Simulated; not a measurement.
## SiO₂: field-gradient calculation (part 2 of 2)

The same run, continued: SiO₂ (P2₁, 12 atoms in the cell); DFT, PBE, plane-wave PAW, default files, scalar-relativistic, no spin polarisation; cutoff 420 eV, 4×3×4 k-mesh, Fermi–Dirac smearing of 0.02 eV. The structure derives from a Materials Project entry.

Geometry of the input (Å; fractional positions):
```
5.1868  0.0000  0.0000
0.0000  8.4647  0.0000
-2.5511  0.0000  4.5616
Si 0.6224  0.9388  0.3524
Si 0.3776  0.4388  0.6476
Si 0.2891  0.0636  0.6857
Si 0.7109  0.5636  0.3143
O  0.9386  0.0266  0.5291
O  0.0614  0.5266  0.4709
O  0.4408  0.0122  0.0264
O  0.5637  0.4651  0.4762
O  0.3335  0.2511  0.6660
O  0.5592  0.5122  0.9736
O  0.4363  0.9651  0.5238
O  0.6665  0.7511  0.3340
```

What the program printed, continued
```
  k-point 0: bands = ["-19.0281", "-18.6172", "-17.6972", "-17.0537", "-17.0476", "-17.0386", "-17.0367", "-17.0304", "-9.6097", "-8.4733", "-6.2694", "-5.5685", "-5.5003", "-5.4795", "-5.2585", "-5.2331", "-2.6938", "-2.2412", "-2.2234", "-2.0497", "-2.0159", "-1.6899", "-1.6543", "-1.6413", "-1.6102", "-1.5719", "-0.8329", "-0.6538", "0.1188", "0.2224", "0.2850", "0.3033", "5.7018", "7.8453", "8.5341", "8.8164", "9.1690", "9.2044", "9.2158", "9.4310", "10.4014", "10.4186", "11.9284", "11.9554"]
  k-point 1: bands = ["-18.8820", "-18.4551", "-17.8893", "-17.2968", "-17.0700", "-17.0543", "-17.0438", "-17.0339", "-9.1539", "-8.0224", "-6.7529", "-5.7746", "-5.4950", "-5.3389", "-5.1196", "-5.0951", "-2.7185", "-2.3624", "-2.2279", "-2.1522", "-2.0991", "-1.9189", "-1.8039", "-1.6078", "-1.3768", "-1.2909", "-1.0402", "-0.8827", "-0.1386", "-0.0893", "0.0071", "0.1405", "6.4125", "8.5053", "8.7539", "9.1413", "9.3827", "9.4334", "9.7377", "9.9680", "10.3203", "10.8624", "10.8936", "11.6665"]
  k-point 2: bands = ["-18.6318", "-18.1908", "-18.1713", "-17.6727", "-17.0786", "-17.0593", "-17.0490", "-17.0390", "-8.4531", "-7.4325", "-7.3208", "-6.2990", "-5.3171", "-5.3039", "-4.9969", "-4.9775", "-2.7406", "-2.5078", "-2.4499", "-2.3137", "-2.0827", "-2.0145", "-1.6598", "-1.5332", "-1.3892", "-1.1708", "-1.0783", "-0.7917", "-0.6315", "-0.5310", "-0.3526", "0.1431", "7.8596", "8.1231", "8.9892", "9.1676", "9.7533", "9.9059", "10.1435", "10.3389", "10.7650", "11.0128", "11.1821", "11.2167"]
  k-point 19: bands = ["-18.5669", "-18.4074", "-17.9391", "-17.7423", "-17.0656", "-17.0640", "-17.0561", "-17.0493", "-8.4026", "-8.0022", "-6.8030", "-6.3555", "-5.2047", "-5.1972", "-5.0605", "-5.0416", "-2.7088", "-2.6372", "-2.3343", "-2.2272", "-2.1596", "-2.1161", "-1.7270", "-1.6270", "-1.4909", "-1.3133", "-0.7806", "-0.6880", "-0.5888", "-0.4545", "-0.1634", "0.1339", "8.0473", "8.2004", "8.6749", "8.7033", "9.5708", "9.8832", "10.2046", "10.2599", "10.6844", "11.0430", "11.1151", "11.2907"]
--- Löwdin populations: 12 sites ---
  site symbol       q [e]
     0     Si      2.1825
     1     Si      2.1825
     2     Si      2.1823
     3     Si      2.1823
     4      O      6.8014
     5      O      6.8014
     6      O      6.8022
     7      O      6.8007
     8      O      6.8020
     9      O      6.8022
    10      O      6.8007
    11      O      6.8020
  spilling = 0.013406 (of n_electrons = 64.000000)
```

File populations.tsv
```
# site	symbol	l	j	q
# orbitals = lowdin
# n_electrons = 64.000000
# spilling = 0.013406
0	Si	0_3S	-	0.679571
0	Si	1_3P	-	1.502900
1	Si	0_3S	-	0.679571
1	Si	1_3P	-	1.502900
2	Si	0_3S	-	0.679775
2	Si	1_3P	-	1.502491
3	Si	0_3S	-	0.679775
3	Si	1_3P	-	1.502491
4	O	0_2S	-	1.590663
4	O	1_2P	-	5.210695
5	O	0_2S	-	1.590663
5	O	1_2P	-	5.210695
6	O	0_2S	-	1.586515
6	O	1_2P	-	5.215654
7	O	0_2S	-	1.595000
7	O	1_2P	-	5.205740
8	O	0_2S	-	1.583797
8	O	1_2P	-	5.218223
9	O	0_2S	-	1.586515
9	O	1_2P	-	5.215654
10	O	0_2S	-	1.595000
10	O	1_2P	-	5.205740
11	O	0_2S	-	1.583797
11	O	1_2P	-	5.218223
```

File rho_z.tsv
```
# z_ang	rho[e/angstrom^3]
# format = dft-planar-average/11
# lattice	5.186797000	0.000000000	0.000000000
# lattice	0.000000000	8.464716000	0.000000000
# lattice	-2.551056000	0.000000000	4.561638000
# sites	12
# site	14	2.329381538	7.946590734	1.607489300
# site	14	0.306359462	3.714232734	2.954148700
# site	14	-0.249702430	0.538186643	3.127828505
# site	14	2.885443430	4.770544643	1.433809495
# site	8	3.518806190	0.225508499	2.413398447
# site	8	-0.883065190	4.457866499	2.148239553
# site	8	2.219067659	0.103616589	0.120450051
# site	8	1.708926690	3.937007129	2.172439043
# site	8	0.030925047	2.125837241	3.037973360
# site	8	0.416673341	4.335974589	4.441187949
# site	8	0.926814310	8.169365129	2.389198957
# site	8	2.604815953	6.358195241	1.523664640
0.000000	3.124809e-1
0.145181	2.988159e-1
0.290362	2.623689e-1
0.435543	2.154644e-1
0.580724	1.716918e-1
0.725904	1.400904e-1
0.871085	1.244502e-1
1.016266	1.250667e-1
1.161447	1.426908e-1
1.306628	1.773054e-1
1.451809	2.239048e-1
1.596990	2.752645e-1
1.742171	3.295276e-1
1.887352	3.917780e-1
2.032532	4.663752e-1
2.177713	5.511090e-1
2.322894	6.357173e-1
2.468075	7.011132e-1
2.613256	7.260809e-1
2.758437	7.011132e-1
2.903618	6.357173e-1
3.048799	5.511090e-1
3.193980	4.663752e-1
3.339160	3.917780e-1
3.484341	3.295276e-1
3.629522	2.752645e-1
3.774703	2.239048e-1
3.919884	1.773054e-1
4.065065	1.426908e-1
4.210246	1.250667e-1
4.355427	1.244502e-1
4.500608	1.400904e-1
4.645788	1.716918e-1
4.790969	2.154644e-1
4.936150	2.623689e-1
5.081331	2.988159e-1
```

File v_z.tsv
```
# z_ang	v_es[eV]	v_tot[eV]
# format = dft-planar-average/11
# xc	pbe
# density_cutoff_ev	1680
# datasets	Si=:simpson_from_first_knot:soft	O=:simpson_from_first_knot:soft
# lattice	5.186797000	0.000000000	0.000000000
# lattice	0.000000000	8.464716000	0.000000000
# lattice	-2.551056000	0.000000000	4.561638000
# sites	12
# site	14	2.329381538	7.946590734	1.607489300
# site	14	0.306359462	3.714232734	2.954148700
# site	14	-0.249702430	0.538186643	3.127828505
# site	14	2.885443430	4.770544643	1.433809495
# site	8	3.518806190	0.225508499	2.413398447
# site	8	-0.883065190	4.457866499	2.148239553
# site	8	2.219067659	0.103616589	0.120450051
# site	8	1.708926690	3.937007129	2.172439043
# site	8	0.030925047	2.125837241	3.037973360
# site	8	0.416673341	4.335974589	4.441187949
# site	8	0.926814310	8.169365129	2.389198957
# site	8	2.604815953	6.358195241	1.523664640
0.000000	4.442249e0	-1.262252e0
0.145181	4.523049e0	-1.175401e0
0.290362	4.736566e0	-9.290792e-1
0.435543	5.007714e0	-6.175994e-1
0.580724	5.229493e0	-3.680925e-1
0.725904	5.185618e0	-4.243850e-1
0.871085	4.780735e0	-9.342987e-1
1.016266	3.892362e0	-2.042579e0
1.161447	2.620124e0	-3.691542e0
1.306628	1.366104e0	-5.461964e0
1.451809	2.791117e-1	-7.139488e0
1.596990	-5.152750e-1	-8.559030e0
1.742171	-1.155710e0	-9.829959e0
1.887352	-1.694953e0	-1.097902e1
2.032532	-2.144611e0	-1.196242e1
2.177713	-2.542496e0	-1.277428e1
2.322894	-2.693464e0	-1.319601e1
2.468075	-2.630028e0	-1.327309e1
2.613256	-2.564912e0	-1.325303e1
2.758437	-2.630028e0	-1.327309e1
2.903618	-2.693464e0	-1.319601e1
3.048799	-2.542496e0	-1.277428e1
3.193980	-2.144611e0	-1.196242e1
3.339160	-1.694953e0	-1.097902e1
3.484341	-1.155710e0	-9.829959e0
3.629522	-5.152750e-1	-8.559030e0
3.774703	2.791117e-1	-7.139488e0
3.919884	1.366104e0	-5.461964e0
4.065065	2.620124e0	-3.691542e0
4.210246	3.892362e0	-2.042579e0
4.355427	4.780735e0	-9.342987e-1
4.500608	5.185618e0	-4.243850e-1
4.645788	5.229493e0	-3.680925e-1
4.790969	5.007714e0	-6.175994e-1
4.936150	4.736566e0	-9.290792e-1
5.081331	4.523049e0	-1.175401e0
```

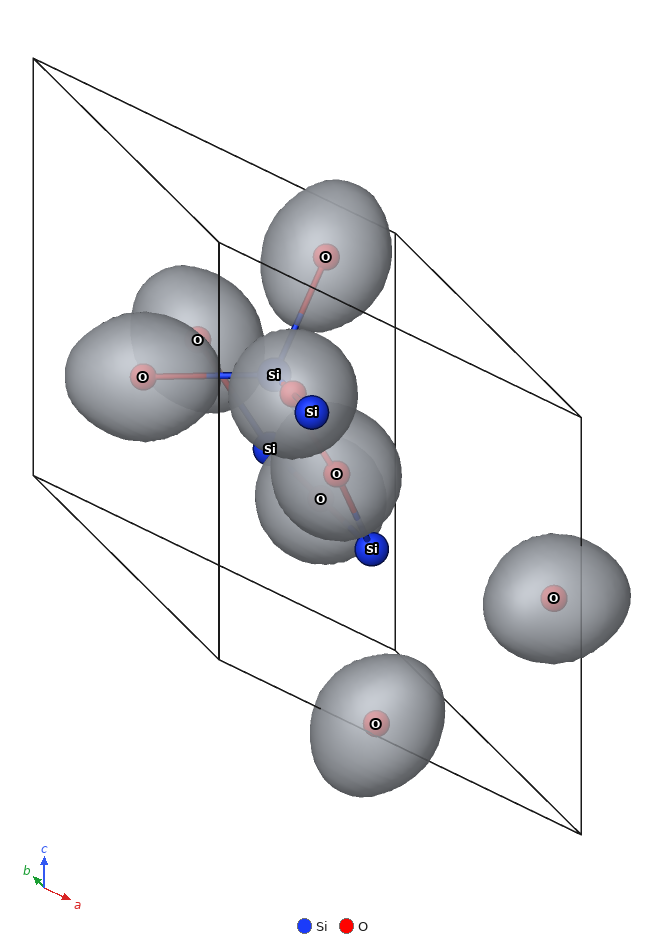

**Figure 1.** Isosurface of the valence electron density at 0.8 e/Å³ (grey), seen slightly off an axis. Sticks mark near contacts. The outline is the cell set on symmetry axes. At this value the density breaks into separate islands; it holds about 65 % of the electrons treated as valence. On the grid the lowest density along these lines, outside the cores, is 1 e/Å³ (Si–O, 1.61 Å). The plotted fields are those of the smooth pseudo-waves, so they aren't physical inside the PAW spheres.

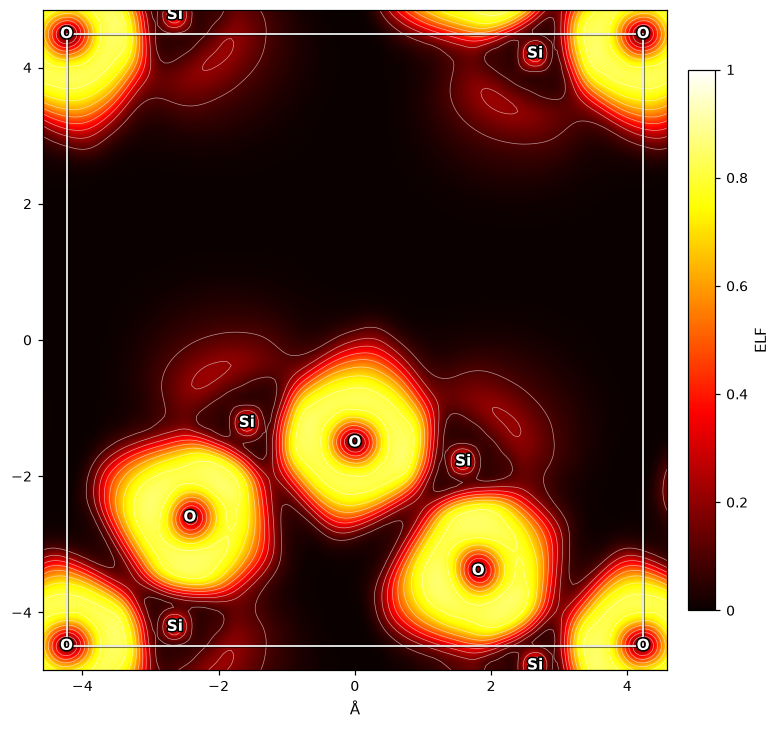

**Figure 2.** Electron localisation function on the (101) plane of the conventional cell. The plane passes through Si and O nuclei. Si–O (1.61 Å): the ELF peaks at about 0.85 between the atoms, which marks a shared but strongly polarised pair.

The run behind this (12 atoms in its input) took 2.8 s of wall time on 4 threads of AMD EPYC 9R45 (Zen 5), with a peak memory of 0.59 GiB. The command was `dft run input.yaml --threads 4 --pin off --max-ram 8192MiB --backend cpu --events-out ev --progress --plain --runs-dir out`. The host was shared, and the program was a development build.
